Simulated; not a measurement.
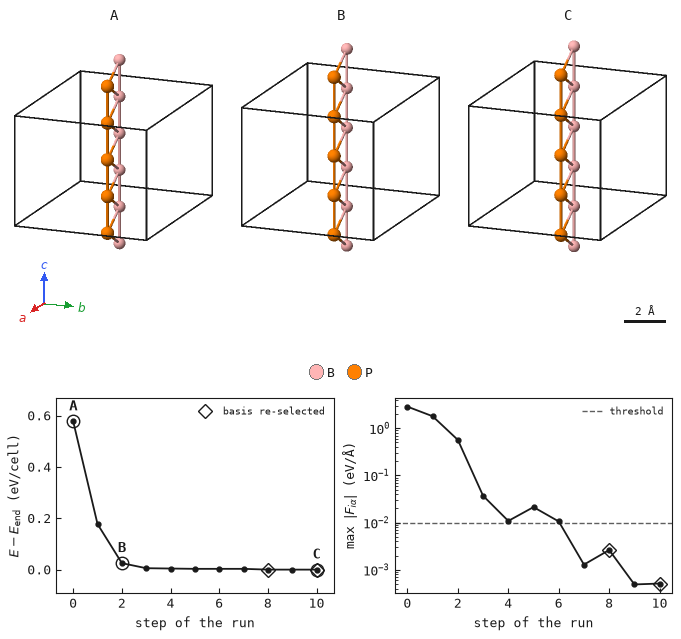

Frames of a relaxation of a wire of composition BP, marked on the history of the run. A ball-and-stick model of the 3 repeat of the cell, with the vacuum cut short, seen slightly off an axis.

Case: strip chain of atoms.

All numbers below come from DFT PBE, scalar-relativistic, plane waves, PAW. Settings: plane-wave cutoff 420 eV; k-point mesh 1 × 1 × 34; occupations gaussian; smearing width 0.05 eV; collinear spin; cell relaxed at fixed a, b, alpha, beta, gamma; force threshold 0.01 eV/Å; at most 45 steps.

What happens along the run?

Answer. Over 8 accepted moves (10 points after the start) the energy falls by 0.577 eV per cell of the calculation. The largest force component goes from 2.9 to 0.00051 eV/Å. The SCF was repeated twice at an unchanged geometry on a basis and grid sized afresh for the cell, which shifted the energy by 3.0 meV per cell of the calculation at most. The largest moves relative to the structure's centre, 0.069 Å, are those of B and P atoms. Largest moves by element: B 0.069 Å, P 0.069 Å. Along the periodic axis the drawn cell goes c 5.637 → 6.141 Å (+9.0 %). Near-neighbour distances that change, for instance: B–B 1.879 → 2.047 Å, P–P 1.879 → 2.047 Å, B–P 1.851 → 2.012 Å. The program noted that the starting moments weren't kept. The run may lie on a higher electronic state than the lowest, so the end point isn't shown to be the ground-state structure. The run took 3.6 min on 2 threads of Intel(R) Xeon(R) Processor @ 2.50GHz (Skylake/Cascade Lake), on a shared host, peak memory 0.51 GiB. Energy changes below include the shifts from bases selected anew. From step 0 to 2: B and P atoms move most (0.05 Å), energy −0.552 eV per cell of the calculation. From step 2 to 10: B and P atoms move most (0.02 Å), energy −25.2 meV per cell of the calculation.

```json
{"step": "0", "E − E(0), meV/atom": "0.00", "largest force component, eV/Å": "2.8739", "note": ""}
{"step": "1", "E − E(0), meV/atom": "-199.92", "largest force component, eV/Å": "1.7993", "note": ""}
{"step": "2", "E − E(0), meV/atom": "-275.93", "largest force component, eV/Å": "0.5671", "note": ""}
{"step": "3", "E − E(0), meV/atom": "-285.76", "largest force component, eV/Å": "0.0371", "note": ""}
{"step": "4", "E − E(0), meV/atom": "-286.40", "largest force component, eV/Å": "0.0109", "note": ""}
{"step": "5", "E − E(0), meV/atom": "-287.01", "largest force component, eV/Å": "0.0213", "note": ""}
{"step": "6", "E − E(0), meV/atom": "-287.01", "largest force component, eV/Å": "0.0106", "note": ""}
{"step": "7", "E − E(0), meV/atom": "-287.02", "largest force component, eV/Å": "0.0013", "note": ""}
{"step": "8", "E − E(0), meV/atom": "-288.51", "largest force component, eV/Å": "0.0026", "note": "same geometry, new basis"}
{"step": "9", "E − E(0), meV/atom": "-288.52", "largest force component, eV/Å": "0.0005", "note": ""}
{"step": "10", "E − E(0), meV/atom": "-288.53", "largest force component, eV/Å": "0.0005", "note": "same geometry, new basis"}
```

Limits of the set-up: the k-point mesh may be coarse for a cell with partly filled bands.
